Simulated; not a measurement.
Consider CoO.

```xyz
4
Lattice="3.1063 0.0000 0.0000 -1.5531 2.6901 0.0000 0.0000 0.0000 5.1221" Properties=species:S:1:pos:R:3 pbc="T T T"
Co    0.0000    0.0000    0.0198
Co    0.0000    1.7934    2.5809
O     0.0000    0.0000    1.9010
O     0.0000    1.7934    4.4620
```

Space group P6₃mc; a cell that goes back to a database of computed crystals (as listed there, or changed since), not necessarily the ambient phase; computed pressure about 25 GPa in this cell; Hubbard U of 3.32 eV on Co d only; spin-polarised.

Method: DFT PBE+U, scalar-relativistic, plane waves, PAW.

### What can the converged valence pseudo-density, electron localisation function and spin density tell about the bonding?

Co–O (1.88 Å): ρ is about 0.8 e/Å³ halfway; the ELF peaks at about 0.85 in the valence shell of O, 0.6 Å from its nucleus, and is about 0.20 at the midpoint: no localised pair shows between them.
The largest spin moments sit on Co: +2.3 μB and −2.3 μB in one cell of 4 atoms, with smaller moments on O (±0.11 μB): antiferromagnetic in this solution, which needn't be the ground state, with some nearest magnetic neighbours parallel and some opposed. The cell of the calculation (4 atoms) carries 0.0 μB of net spin moment.

### Metal or insulator at this level of theory?

It is gapped, with a Kohn–Sham gap of 1.1 eV on the k-point mesh (the band edges may lie off the mesh, which would make the gap smaller).

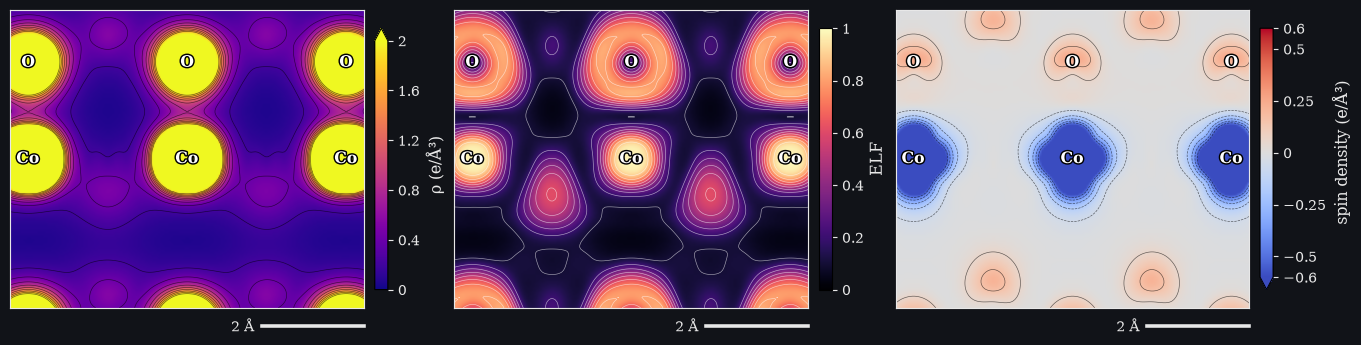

Computed valence pseudo-density, electron localisation function and spin density on the (100) plane of the cell of the magnetic structure, in this order. Atoms just off the plane (Co, 0.9 Å away and O, 0.9 Å away) can leave unmarked features too.

The density is the valence pseudo-density of a PAW calculation; it isn't the true density close to the nuclei.

Cost: the run behind this (4 atoms in its input) needed 2.4 min (wall time) on one thread of Intel Xeon 6975P-C (Granite Rapids), with a peak memory of 0.65 GiB. Launch command: `dft run input.yaml --threads 1 --pin off --max-ram 2560MiB --backend cpu --events-out ev --progress --plain --runs-dir out`. The host was shared, and the program was a development build.
